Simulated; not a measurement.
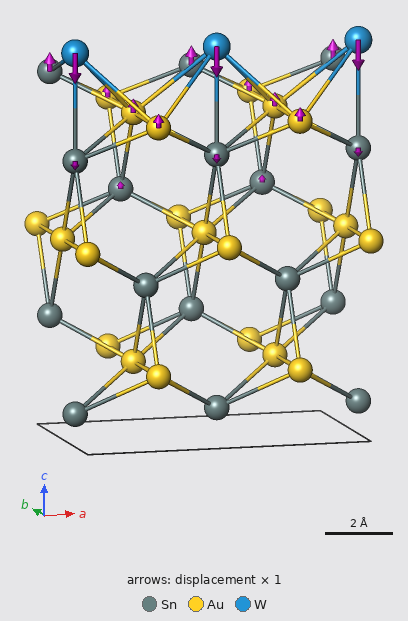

This is a constrained relaxation of a slab of composition Sn6WAu6 (cut from the P6_3/mmc phase). The starting structure is drawn; purple arrows show the displacements, at their true length.

Style: ball-and-stick. Shown: the 2 × 1 repeat of the cell, outlined in the plane, without the vacuum, slightly off an axis.

Case: W put at a bridge Sn-Sn site. The slab is the (1 0 0) face of SnAu with W on it. 5 atoms are held fixed.

Level of theory: DFT PBE, scalar-relativistic, plane waves, PAW. Set-up: plane-wave cutoff 420 eV; k-point mesh 7 × 5 × 1; occupations gaussian; smearing width 0.1 eV; collinear spin; dipole correction; atoms relaxed in a fixed cell; force threshold 0.03 eV/Å; at most 70 steps.

> Which element moves most?

Tungsten: up to 0.96 Å, against 0.60 Å for tin.

> Describe the change and its energy.

After 8 accepted moves (9 points after the start) the energy has fallen by 2.133 eV per cell of the calculation. Largest force component left free by the constraints: 1.9 eV/Å at the start, 0.012 eV/Å at the end. 1 step only repeated the SCF at the same geometry. The W atom moves most: 0.96 Å along the normal (−c). Largest moves by element: W 0.96 Å, Sn 0.60 Å, Au 0.43 Å. The lattice vectors keep their values. Among the contacts that change: Sn–W 3.291 → 2.614 Å, Au–W 3.382 → 2.728 Å, Au–Sn 2.858 → 3.217 Å, Au–Sn 2.960 → 2.763 Å. Bond angles that change, for instance: W–Sn–W 140.4° → 158.6°, Au–Sn–W 70.3° → 56.0°, Au–Sn–W 127.1° → 113.3°.

Limits of the set-up: the periodic images lie only 4.4 Å apart, so the values are limited by the cell's size.

Timing: the PBE relaxation behind this (13 atoms in its input) took 11 min of wall time on 2 threads of AMD EPYC 9R45 (Zen 5), with a peak memory of 2.6 GiB. Command: `dft run input.yaml --threads 2 --pin off --max-ram 5120MiB --backend cpu --events-out ev --progress --plain --runs-dir out`. The host was shared with other jobs. The program was a development build.
